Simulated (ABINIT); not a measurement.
The calculation's input:

```
# Pseudopotentials
pp_dirpath "./"
pseudos "Zr.GGA_PBE-JTH.xml, S.GGA_PBE-JTH.xml, Si.GGA_PBE-JTH.xml"

# Structure
acell 3*1.0 Angstrom
rprim
     3.5440000000     0.0000000000     0.0000000000
     0.0000000000     3.5440000000     0.0000000000
     0.0000000000     0.0000000000     8.0550000000
ntypat 3
znucl 40 16 14
natom 6
typat 1 1 2 2 3 3
xred
     0.5000000000     0.0000000000     0.7275000000
     0.0000000000     0.5000000000     0.2725000000
     0.5000000000     0.0000000000     0.3780000000
     0.0000000000     0.5000000000     0.6220000000
     0.5000000000     0.5000000000     0.0000000000
     0.0000000000     0.0000000000     0.0000000000

# Plane-wave basis
ecut 20.0
pawecutdg 40.0

# k points
kptopt 1
ngkpt 5 5 2
nshiftk 1
shiftk 0.0 0.0 0.0

# Exchange and correlation
ixc 11

# Bands and occupations
nband 27
occopt 3
tsmear 0.00183747

# SCF cycle
nstep 100
tolvrs 1.0e-9

# Output
iomode 3
prtwf 0
prteig 0
prtebands 0
enunit 2
prtden 1
prtvha 1
prtvclmb 1
prtpot 1
```

Command:

```sh
abinit run.abi > log 2>&1
```

Below, planes, directions and counts refer to the conventional cell (a = 3.54 Å, b = 3.54 Å, c = 8.05 Å, α = 90.00°, β = 90.00°, γ = 90.00°).

Space group P4/nmm; not relaxed (largest force 0.3 eV/Å).

Method: ABINIT Kohn-Sham DFT of a periodic cell, PBE, JTH PAW PBE v2.0 (ABINIT 10.8.3).

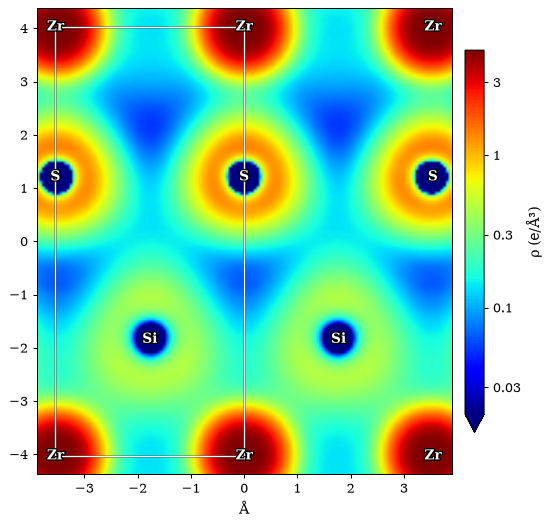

ZrSiS. Valence pseudo-density on the (010) plane of the conventional cell.

In a PAW calculation such maps are meaningful between the atoms, not at the nuclei.

Q: What does the map show?

A: Atoms in the plane: Zr, S and Si.
Zr–Si (2.82 Å): the density is about 0.29 e/Å³ at the midpoint.
Zr–S (2.82 Å): ρ at the midpoint is about 0.27 e/Å³.
Between the atoms the lowest density in this plane is 0.05 e/Å³.

The PBE single point behind this (6 atoms in its input) took 2 min (wall time) on one thread of Arm Neoverse N1. The host was shared, so the time is rough.
